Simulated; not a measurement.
# AlAs: geometry relaxation

The run: geometry relaxation of AlAs (Imm2, 2 atoms in the cell). Method and program: DFT PBEsol, scalar-relativistic, plane waves, PAW, no spin polarisation.

The structure derives from an entry of the Crystallography Open Database. It belongs to a series of runs on one base structure; here: film's bulk on the substrate's plane, third vector and atoms relaxed. Figures and captions count atoms from 1; the log counts them from 0 in places.

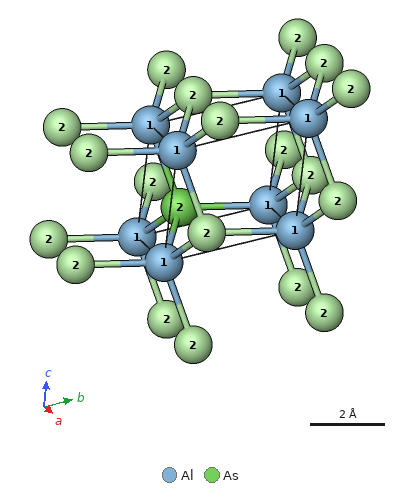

Fig. 1: The input geometry (ball-and-stick view of the reduced cell, seen slightly off an axis; neighbours outside the cell are drawn fainter; atoms are numbered from 1 in the order of the input). Near neighbours in the crystal (not all of them lie inside the picture): Al has 4 As at 2.45 to 2.46 Å; As has 4 Al at 2.45 to 2.46 Å.

### Input
```yaml
crystal:
  lattice:
    - [4.0010046534, 0.0, 0.0]
    - [0.0, 5.658275044, 0.0]
    - [2.0005023267, -2.829137522, 2.0132194049]
  atoms:
    - { symbol: Al, position: [0.0, 0.0, 0.0] }
    - { symbol: As, position: [0.5, 0.75, 0.0] }
basis:
  ecutwfc: 420
kpoints:
  mp_grid: { grid: [9, 6, 17] }
hamiltonian:
  xc: pbesol
scf:
  occupations: { method: gaussian, width: 0.02 }
output:
  forces: true
  stress: true
  eigenvalues: true
relax:
  adjacent_minimum: "off"
  f_tol: 0.01
  max_steps: 50
  cell: { fix: [a, b, gamma], stress_tol: 0.1 }
```

Hardware: 2 threads of Arm Neoverse N1, 60 GiB of memory available, shared host.

Command:
```bash
dft run input.yaml --threads 2 --pin off --max-ram 5120MiB --backend cpu --events-out ev --progress --plain --runs-dir out
```

### Log
```
Warning: crystal.symmetry: narrowed to the stabiliser of the k-point mesh — unitary ops 4 → 1; excluded 3 operations that carry a point of the 9×6×17 mesh (shift [0, 0, 0]) off the mesh (the run samples exactly the mesh kpoints.mp_grid names, as under crystal.symmetry.detect: false, and its converged state has the mesh's symmetry, not the crystal's; ε∞, the Born charges and the force constants of a linear response (`dielectric:` by the response, `phonons.method: dfpt`) are averaged over those of the crystal's operations that the state keeps within a tolerance, where `mesh_tensors`, `unaveraged_element` or `gamma_mean_max_change_ev_ang2` stands beside them; a row that `dielectric.field_direction` solves alone is averaged likewise, with nothing beside; a Γ-centred mesh of equal divisions is mapped onto itself by every operation and keeps the whole group, as does a half-shifted one under kpoints.further_shifts: images)
Engine: dft, aarch64-unknown-linux-gnu
Pseudopotentials: kind: paw
Pseudopotential: Al, paw, valence charge 3, recommended cutoff 420 eV (normal), Al.paw
Pseudopotential: As, paw, valence charge 15, recommended cutoff 420 eV (normal), As.paw
Functional definition: PBEsol
  exchange = pbesol_x
  correlation = pbesol_c
Crystal: 2 atoms, lattice volume = 45.577 Å³
Basis set: ecut = 420 eV, 893 PW (Γ), exchange–correlation on 54×80×54 points (8 copies of the dense FFT grid, shifted against one another)
Bands: 13, of which v1, the nominal top of the filled ones, is band 9 counted from 1 (8 counted from 0)
Symmetry: 1 space group operations
k-points: 460 of 918 (time reversal used)
Non-local potential: Al, projectors of the file, l = 0: 2, l = 1: 2, l = 2: 1
Non-local potential: As, projectors of the file, l = 0: 2, l = 1: 2, l = 2: 3, l = 3: 1
PAW form: soft (Blöchl's): semilocal exchange-correlation on the pseudo side does not see the compensation charge
PAW frozen core: Al, regenerated for the run's functional, and the local potential with it (the file was generated under x = pbe(κ = 0.804, μ = 0.2195149727645171), c = pbe(β = 0.06672455060314922))
PAW frozen core: As, regenerated for the run's functional, and the local potential with it (the file was generated under x = pbe(κ = 0.804, μ = 0.2195149727645171), c = pbe(β = 0.06672455060314922))
PAW one-centre angular grid: Al, 110 points (default); XC on 64 Gauss nodes
PAW one-centre angular grid: As, 590 points (default); XC on 64 Gauss nodes
Initial density: superposition of atomic densities (neutral atoms: chi_scale 0, normalization atom), corrected by the library's trained network
Initial wavefunctions: pseudopotential atomic-orbital guess
Functional: x = pbesol(κ = 0.804, μ = 0.12345679012345678), c = pbesol(β = 0.046)
SCF iter   1: F=—  HF=-5338.444973 eV  |F-HF|=—  |Δ(HF+E_count)|=         —  Δρ=2.79e-3  dr2=6.23e-3  ethr=1.77e-3  ⟨swp⟩=6.1  Hψ=37958  notcnv=0
preconditioner: auto → none  [insulator: Δε(μ)=1.364 eV  Ē_g=9.829 eV  σ=0.020 eV  W_gap=1.00  n_scr=14 (ndim 8)  ℏωp=15.6 eV  f_vac=0.006  D(μ)=0.00/eV (n_scr^D=0)  ε∞_Penn≈3.5]
SCF iter   2: F=—  HF=-5338.443205 eV  |F-HF|=—  |Δ(HF+E_count)|=   1.77e-3  Δρ=1.11e-3  dr2=5.69e-4  ethr=3.46e-5  ⟨swp⟩=2.7  Hψ=13289  notcnv=0
SCF iter   3: F=—  HF=-5338.443205 eV  |F-HF|=—  |Δ(HF+E_count)|=   6.91e-7  Δρ=3.55e-4  dr2=5.46e-5  ethr=3.16e-6  ⟨swp⟩=2.0  Hψ=7819  notcnv=0
SCF iter   4: F=—  HF=-5338.443209 eV  |F-HF|=—  |Δ(HF+E_count)|=   3.09e-6  Δρ=8.24e-5  dr2=1.71e-6  ethr=3.03e-7  ⟨swp⟩=2.6  Hψ=9301  notcnv=0
SCF iter   5: F=—  HF=-5338.443209 eV  |F-HF|=—  |Δ(HF+E_count)|=   8.19e-7  Δρ=9.87e-6  dr2=2.51e-8  ethr=9.49e-9  ⟨swp⟩=2.0  Hψ=9949  notcnv=0
SCF iter   6: F=-5338.443209 eV  HF=-5338.443209 eV  |F-HF|=4.94e-9  |Δ(HF+E_count)|=   7.79e-8  Δρ=3.22e-6  dr2=3.08e-9  ethr=1.39e-10  ⟨swp⟩=4.0  Hψ=17814  notcnv=0
SCF 1 converged in 6 iterations: F = -5338.443209 eV  dr2 = 3.08e-9
  greatest PAW one-centre occupation: 0.999 electrons in one spin orbital (limit 2), on the As atom at site 1 (counted from 0), in its partial waves of l = 2
relax step   1: F+E_penalty+E_count = -5338.44320929 eV  Δ(F+E_penalty+E_count) = +0.000e0 eV  max|allowed force component| = 5.012e-2 eV/Å  Δτ_max = 0.0000 Å  P = +0.174 GPa  Ω = 45.577 Å³  fix = [a, b, gamma]  reactions: a +0.601, b +0.282 GPa; gamma -0.000 GPa/rad  (6 SCF iters, dr2 threshold 1.00e-7 eV, accepted)
Crystal: 2 atoms, lattice volume = 45.520 Å³
Initial density: handed on by an earlier stage of this run
Initial wavefunctions: those handed on with the density
iter 1 solved again at ethr=5.85e-8 eV; its pass at ethr=3.10e-3 eV (dr2=1.05e-5 eV) is discarded
SCF iter   1: F=—  HF=-5338.443403 eV  |F-HF|=—  |Δ(HF+E_count)|=         —  Δρ=1.68e-4  dr2=1.32e-5  ethr=5.85e-8  ⟨swp⟩=2.0  Hψ=40348  notcnv=0
preconditioner: auto → none  [insulator: Δε(μ)=1.397 eV  Ē_g=9.854 eV  σ=0.020 eV  W_gap=1.00  n_scr=14 (ndim 8)  ℏωp=15.6 eV  f_vac=0.001  D(μ)=0.00/eV (n_scr^D=0)  ε∞_Penn≈3.5]
SCF iter   2: F=—  HF=-5338.443394 eV  |F-HF|=—  |Δ(HF+E_count)|=   9.22e-6  Δρ=6.97e-5  dr2=1.44e-6  ethr=5.85e-8  ⟨swp⟩=2.0  Hψ=7425  notcnv=0
SCF iter   3: F=-5338.443393 eV  HF=-5338.443393 eV  |F-HF|=1.92e-8  |Δ(HF+E_count)|=   1.79e-7  Δρ=1.50e-5  dr2=6.73e-8  ethr=1.11e-9  ⟨swp⟩=5.1  Hψ=27028  notcnv=0
SCF 2 converged in 3 iterations: F = -5338.443393 eV  dr2 = 6.73e-8
relax step   2: F+E_penalty+E_count = -5338.44339339 eV  Δ(F+E_penalty+E_count) = -1.841e-4 eV  max|allowed force component| = 1.241e-2 eV/Å  Δτ_max = 0.0015 Å  P = +0.263 GPa  Ω = 45.520 Å³  energy of the carried Pulay correction = +9.610e-6 eV  fix = [a, b, gamma]  reactions: a +0.522, b +0.349 GPa; gamma -0.000 GPa/rad  (3 SCF iters, dr2 threshold 2.00e-7 eV, accepted)
Crystal: 2 atoms, lattice volume = 45.505 Å³
iter 1 solved again at ethr=8.52e-9 eV; its pass at ethr=3.10e-3 eV (dr2=1.53e-6 eV) is discarded
SCF iter   1: F=—  HF=-5338.443413 eV  |F-HF|=—  |Δ(HF+E_count)|=         —  Δρ=6.73e-5  dr2=1.79e-6  ethr=8.52e-9  ⟨swp⟩=2.2  Hψ=40339  notcnv=0
preconditioner: auto → none  [insulator: Δε(μ)=1.394 eV  Ē_g=9.856 eV  σ=0.020 eV  W_gap=1.00  n_scr=14 (ndim 8)  ℏωp=15.6 eV  f_vac=0.001  D(μ)=0.00/eV (n_scr^D=0)  ε∞_Penn≈3.5]
SCF iter   2: F=—  HF=-5338.443407 eV  |F-HF|=—  |Δ(HF+E_count)|=   6.16e-6  Δρ=2.95e-5  dr2=2.27e-7  ethr=8.52e-9  ⟨swp⟩=2.1  Hψ=7322  notcnv=0
SCF iter   3: F=—  HF=-5338.443407 eV  |F-HF|=—  |Δ(HF+E_count)|=   6.33e-9  Δρ=6.69e-6  dr2=1.46e-8  ethr=1.26e-9  ⟨swp⟩=2.0  Hψ=10119  notcnv=0
SCF iter   4: F=-5338.443407 eV  HF=-5338.443407 eV  |F-HF|=3.96e-10  |Δ(HF+E_count)|=   2.74e-9  Δρ=1.53e-6  dr2=6.79e-10  ethr=5.35e-11  ⟨swp⟩=4.0  Hψ=18354  notcnv=0
SCF 3 converged in 4 iterations: F = -5338.443407 eV  dr2 = 6.79e-10
relax step   3: F+E_penalty+E_count = -5338.44340661 eV  Δ(F+E_penalty+E_count) = -1.321e-5 eV  max|allowed force component| = 1.370e-4 eV/Å  Δτ_max = 0.0005 Å  P = +0.287 GPa  Ω = 45.505 Å³  energy of the carried Pulay correction = +1.223e-5 eV  fix = [a, b, gamma]  reactions: a +0.494, b +0.367 GPa; gamma -0.000 GPa/rad  (4 SCF iters, dr2 threshold 9.63e-9 eV, accepted)
Initial wavefunctions: pseudopotential atomic-orbital guess (no wavefunctions were taken with the density)
iter 1 solved again at ethr=1.33e-7 eV; its pass at ethr=3.10e-3 eV (dr2=2.39e-5 eV) is discarded
SCF iter   1: F=—  HF=-5338.443400 eV  |F-HF|=—  |Δ(HF+E_count)|=         —  Δρ=1.93e-6  dr2=7.24e-10  ethr=1.33e-7  ⟨swp⟩=2.8  Hψ=51828  notcnv=0
eigensolver tolerance schedule: the retry pair's looser diagonalisation over-reported the residual by 33043.80 of it (diagonalisation noise at an unbounded share of the residual, at the tolerance the schedule requests for it); recorded, not acted on — ethr = c·dr2/N_el stays at c = 1.0e-1
SCF iter   2: F=—  HF=-5338.443394 eV  |F-HF|=—  |Δ(HF+E_count)|=   5.88e-6  Δρ=9.98e-7  dr2=2.23e-10  ethr=4.02e-12  ⟨swp⟩=2.9  Hψ=11166  notcnv=0
SCF iter   3: F=-5338.443394 eV  HF=-5338.443394 eV  |F-HF|=2.36e-11  |Δ(HF+E_count)|=  1.62e-10  Δρ=3.12e-7  dr2=4.74e-11  ethr=1.00e-12  ⟨swp⟩=4.4  Hψ=19601  notcnv=0
SCF 4 converged in 3 iterations: F = -5338.443394 eV  dr2 = 4.74e-11
relax step   4: F+E_penalty+E_count = -5338.44339398 eV  Δ(F+E_penalty+E_count) = +1.263e-5 eV  max|allowed force component| = 1.354e-4 eV/Å  Δτ_max = 0.0000 Å  P = +0.287 GPa  Ω = 45.505 Å³  fix = [a, b, gamma]  reactions: a +0.494, b +0.367 GPa; gamma -0.000 GPa/rad  stress off target by 2.00e-4 GPa on what of the cell is left free  SCF on the basis re-selected at this cell (its energy is not comparable with the rows above)  (3 SCF iters)
```

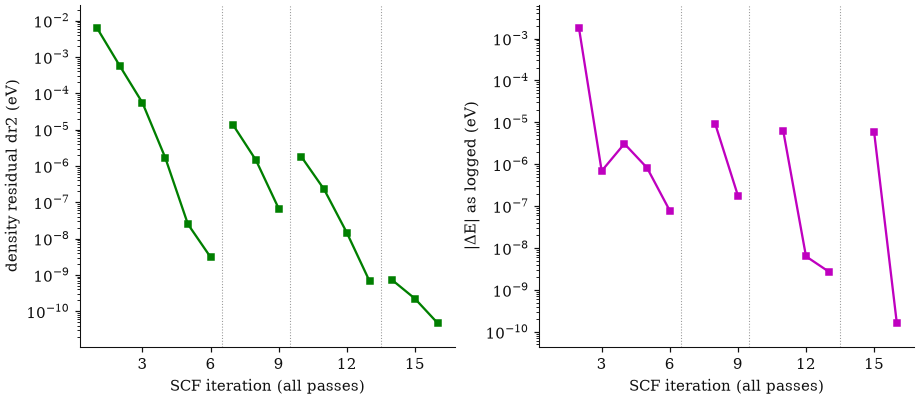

Fig. 2: Convergence of the self-consistent field: density residual dr2 and size of the energy change against the SCF iteration. The dotted lines part the SCF passes of the relaxation: geometry steps, rejected trials and re-solves on a re-selected basis. The passes take 6, 3, 4 and 3 iterations.

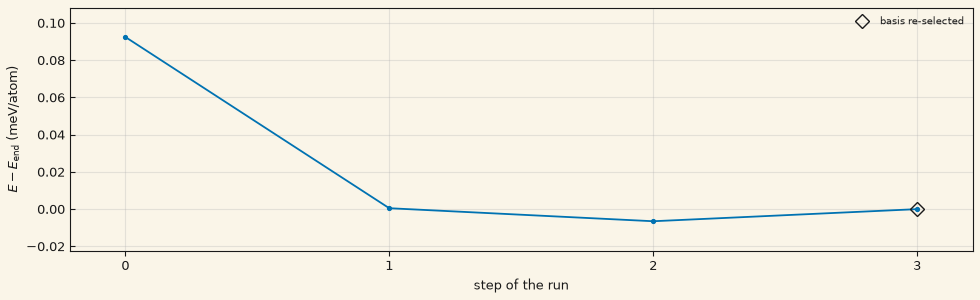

Fig. 3: Progress of the relaxation, step by step (the first geometry is step 0 here and step 1 in the log). After 2 geometry steps the energy has fallen by 0.1 meV per atom. The largest force component goes from 0.05 to 0.00014 eV/Å. Pressure: 0.17 GPa at the start and 0.29 GPa at the end. No atom moves by more than 0.005 Å relative to the cell. Cell: a stays at 4.001 Å, b = c 4.007 → 4.006 Å (0.0 %). Volume −0.2 %. Among the contacts that change: Al1–As2 2.460 → 2.456 Å. The space group stays Imm2 (No. 44). A last SCF at the same geometry on a re-selected plane-wave basis shifts the energy by +0.0 meV per atom. (Atoms are counted from 1 in the order of the input.)

```
basis re-selected at this cell: Δ(F+E_penalty+E_count) = +1.263e-5 eV, ΔP = -0.000 GPa vs the last step (what re-selecting the basis moved, of the pressure what is left beyond the Pulay correction that the steps carried, after the strain that the cell walked since its last selection, with what the two solves' SCF thresholds leave and, on support functions, any second-order correction that the steps lacked; it is no measure of the basis error at this ecutwfc). This SCF's stress stands 2.00e-4 GPa from its target on what of the cell is left free (relax.cell.stress_tol is 1.00e-1 GPa) and its largest allowed force component is 1.35e-4 eV/Å (relax.f_tol is 1.00e-2 eV/Å): within both
SCF converged after 3 iterations
Free energy (F): -5338.443394 eV
Harris-Foulkes:  -5338.443394 eV  (|F-HF|=2.36e-11)
Internal energy: -5338.443394 eV  (E = F + TS)
E sigma→0 (E₀):  -5338.443394 eV
Fermi energy:    6.947924 eV
--- Per-component energies (eV) ---
  E_band       = -269.147684
  E_kinetic    = 126.637562
  E_local      = -2118.598187  (includes V_loc(G=0)·N_el)
  E_nonlocal   = -657.638263
  E_hartree    = 1131.079122
  E_xc         = -117.983013
  E_vxc        = -108.336598  (∫ρ·V_xc dr)
  E_paw        = -2248.247869  (= ΣΔE_a)
  E_vpaw       = 226.629783  (= ΣTr[D̂ρ^β])
  E_aug_tail   = 0.000005  (compensation charges beyond the density's cutoff)
  E_ewald      = -1454.678320
  E_core_change = 0.985568  (= ΣΔE_core)
  E_smearing   = -0.000000  (= −TS)
  E_closure    = -0.000000  (closes the sum)
  Σ components = -5338.443394   (vs F -5338.443394, Δ=0.00e0)
--- Forces (eV/Å), atoms counted from 1 ---
  atom   1  Al    -0.00000051    -0.00013523     0.00000180
  atom   2  As     0.00000049     0.00013554    -0.00000173
  max |Σ_I F_I| component: 3.09e-7 eV/Å
--- Stress (GPa, compression-positive) ---
        0.493872       0.000026       0.000025
        0.000026       0.366824       0.000014
        0.000025       0.000014      -0.000196
  P = ⅓ Tr σ = 0.2868 GPa (2.868 kbar)
--- Band table (eV; the first three rows and the last of 460) ---
  k-point 0: bands = ["-28.1712", "-28.1711", "-28.1704", "-28.1602", "-28.1599", "-5.6339", "6.2108", "6.2421", "6.2509", "8.1698", "10.4782", "10.5021", "10.5319"]
  k-point 1: bands = ["-28.1712", "-28.1710", "-28.1703", "-28.1602", "-28.1599", "-5.5439", "5.2920", "5.9751", "6.2221", "8.8876", "10.4681", "10.6185", "10.9017"]
  k-point 2: bands = ["-28.1712", "-28.1707", "-28.1701", "-28.1602", "-28.1598", "-5.2838", "3.9244", "5.2801", "6.1074", "9.5836", "10.6086", "10.8751", "11.8113"]
  k-point 459: bands = ["-28.1710", "-28.1698", "-28.1692", "-28.1604", "-28.1594", "-3.8401", "1.1510", "3.2083", "4.3492", "8.6803", "10.8619", "12.8104", "14.3489"]
--- Relaxed structure (3 steps of the walk, 3 accepted, 1 SCFs on fresh bases) ---
  F+E_penalty+E_count = -5338.44339398 eV   max|allowed force component| = 1.354e-4 eV/Å   (the final SCF, on the basis selected at the relaxed cell)
  cell:  # Å, volume = 45.5048 Å³
    - [4.001004653394233, 3.989366924843478e-12, -6.792881226362296e-6]
    - [5.641816810440022e-12, 5.658275043996097, 6.6456471837673366e-6]
    - [2.000498908662705, -2.8291351574687438, 2.01002863596228]
  atoms:
    - { symbol: Al, position: [8.571436314976678e-8, 0.0003661660618961437, -1.9247561287620895e-7] }
    - { symbol: As, position: [0.499999914285637, 0.7496338339381038, 1.924756128762091e-7] }
```

### Trajectory as extended XYZ (Å, eV, eV/Å), 4 frames, from step=1 to step=4
```
2
Lattice="4.0010 0.0000 0.0000 0.0000 5.6583 0.0000 2.0005 -2.8291 2.0132" Properties=species:S:1:pos:R:3:forces:R:3 step=1 energy=-5338.44321 pressure_GPa=0.17
Al    0.0000    0.0000    0.0000    0.0000   0.0501   0.0000
As    2.0005    4.2437    0.0000    0.0000  -0.0501   0.0000
2
Lattice="4.0010 0.0000 -0.0000 0.0000 5.6583 0.0000 2.0005 -2.8291 2.0107" Properties=species:S:1:pos:R:3:forces:R:3 step=2 energy=-5338.44339 pressure_GPa=0.26
Al    0.0000    0.0015    0.0000    0.0000   0.0124   0.0000
As    2.0005    4.2422    0.0000    0.0000  -0.0124   0.0000
2
Lattice="4.0010 0.0000 -0.0000 0.0000 5.6583 0.0000 2.0005 -2.8291 2.0100" Properties=species:S:1:pos:R:3:forces:R:3 step=3 energy=-5338.44341 pressure_GPa=0.29
Al    0.0000    0.0021    0.0000    0.0000  -0.0001   0.0000
As    2.0005    4.2416    0.0000    0.0000   0.0001   0.0000
2
Lattice="4.0010 0.0000 -0.0000 0.0000 5.6583 0.0000 2.0005 -2.8291 2.0100" Properties=species:S:1:pos:R:3:forces:R:3 step=4 energy=-5338.44339 pressure_GPa=0.29
Al    0.0000    0.0021    0.0000    0.0000  -0.0001   0.0000
As    2.0005    4.2416    0.0000    0.0000   0.0001   0.0000
```

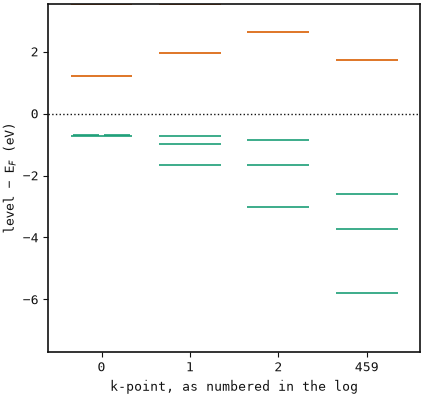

Fig. 4: Kohn–Sham levels near the Fermi level (dotted) at the few k-points that the log prints; levels within 0.02 eV of each other stand side by side. Among these points the highest filled and lowest empty levels are 1.92 eV apart; the gap on the full mesh, 1.39 eV, has an edge at a point that isn't printed.

### Key numbers

- outcome: converged
- space group (tolerance 0.01 Å): Imm2 (44)
- electrons treated: 18
- free energy: −5338.4434 eV
- Fermi energy: 6.948 eV
- gap on the k-point mesh: 1.39 eV
- pressure: 0.29 GPa
- final volume: 45.50 Å³
- largest force (length of the vector) at the end: under 0.001 eV/Å
- final cell: a = 4.001 Å, b = 5.658 Å, c = 4.006 Å, α = 134.93°, β = 60.04°, γ = 90.00°
- wall time: 1.7 min (CPU time 3.4 min)
- peak memory: 0.63 GiB

### Remarks

The program warns: the k-point mesh lowers the symmetry that the run can use.
